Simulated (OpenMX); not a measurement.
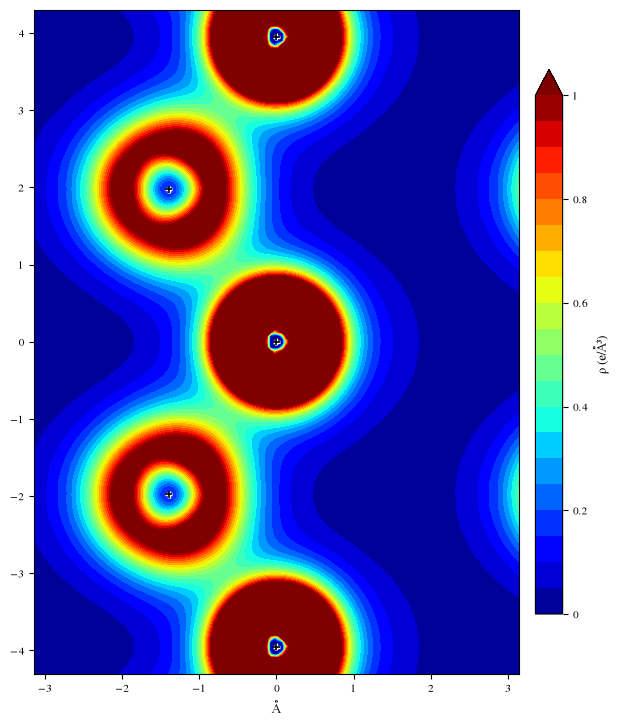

The valence electron density on a plane through atoms (crosses mark nuclei in the plane).

Method: Kohn-Sham DFT of a periodic cell, LDA, OpenMX 2013 LDA set in OpenMX.

Candidates:
A. AgI, a = 4.29 Å, b = 4.30 Å, c = 4.37 Å, α = 61.21°, β = 60.89°, γ = 61.89°. Space group P-1; a structure from a database of computed crystals, not necessarily the ambient phase; changed on purpose from its base cell (cell strained at random at fixed volume).
B. CdS, a = 5.59 Å, b = 5.59 Å, c = 5.59 Å, α = 90.00°, β = 90.00°, γ = 90.00°. Space group F-43m; computed pressure about 8 GPa in this cell.
C. Ti, a = 4.06 Å, b = 4.06 Å, c = 4.06 Å, α = 90.00°, β = 90.00°, γ = 90.00°. Space group Fm-3m; computed pressure about −8 GPa in this cell.

### Which system is this?

Candidate B: CdS on the (101) plane of the conventional cell, which holds Cd and S. Cd–S (2.42 Å): ρ at the midpoint is about 0.48 e/Å³.

Timing: 3 timed runs behind this (inputs of 2 to 4 atoms) needed 2.4 to 6.2 min of wall time each, on one thread of Arm Neoverse V1. For example: LDA single point, 2.4 min. The hosts were shared with other jobs, which can slow a run.
